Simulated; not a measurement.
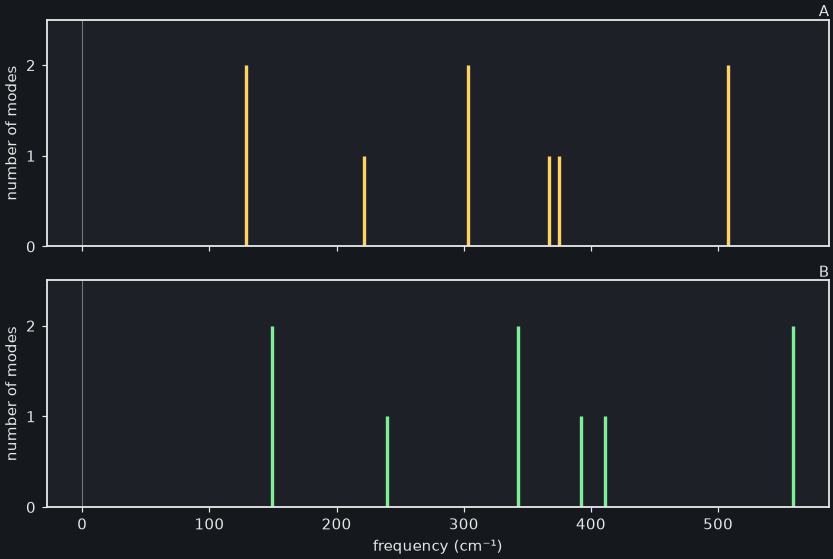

The figure compares two calculations of the zone-centre optical phonon frequencies (the three acoustic modes are left out). The first is for SnO, space group P4/nmm (No. 129).

Structure:
```
Sn O
1.0
     3.62683    0.00000    0.00000
     0.00000    3.62683    0.00000
     0.00000    0.00000    4.14947
Sn O
2 2
Direct
  0.00000 0.50000 0.28072
  0.50000 0.00000 0.71928
  0.00000 0.00000 0.00000
  0.50000 0.50000 0.00000
```

How it was computed, with an electronic-structure code: harmonic phonon frequencies at the zone centre with atoms at rest in the given cell, without the long-range term of polar modes, the three translations left out, imaginary frequencies are negative; plane waves with PAW datasets, Γ-centred k mesh. Level: PBEsol, no spin polarisation.

- wave cutoff: 420 eV
- k mesh: 12×12×10
- occupations: Fermi–Dirac
- smearing width: 0.15 eV
- pressure: 18 GPa
- phonon method: linear response

In the second, the cell is expanded by 10.5 % in volume, to 15.08 Å³/atom, with shape and atoms relaxed (pressure 7 GPa against 18).

> Which of A and B is the second calculation, and what did the change do?

A. The highest mode falls from 559.1 to 507.7 cm⁻¹ (−9.2 %) and the lowest optical mode falls from 149.2 to 129.1 cm⁻¹ (−13 %). The shift of the highest mode amounts to a Grüneisen parameter of 0.96.

For both, limits of the calculation: metal sensitive to the k mesh.

Of two timed runs behind this (PBEsol phonon), the shorter needed 2.1 min of wall time and the longer 2.2 min, on one thread of Intel Xeon Platinum 8488C (Sapphire Rapids). Launch command: `dft run input.yaml --threads 1 --pin off --max-ram 3072MiB --backend cpu --events-out ev --progress --plain --runs-dir out`. The hosts were shared with other jobs. The program was a development build.
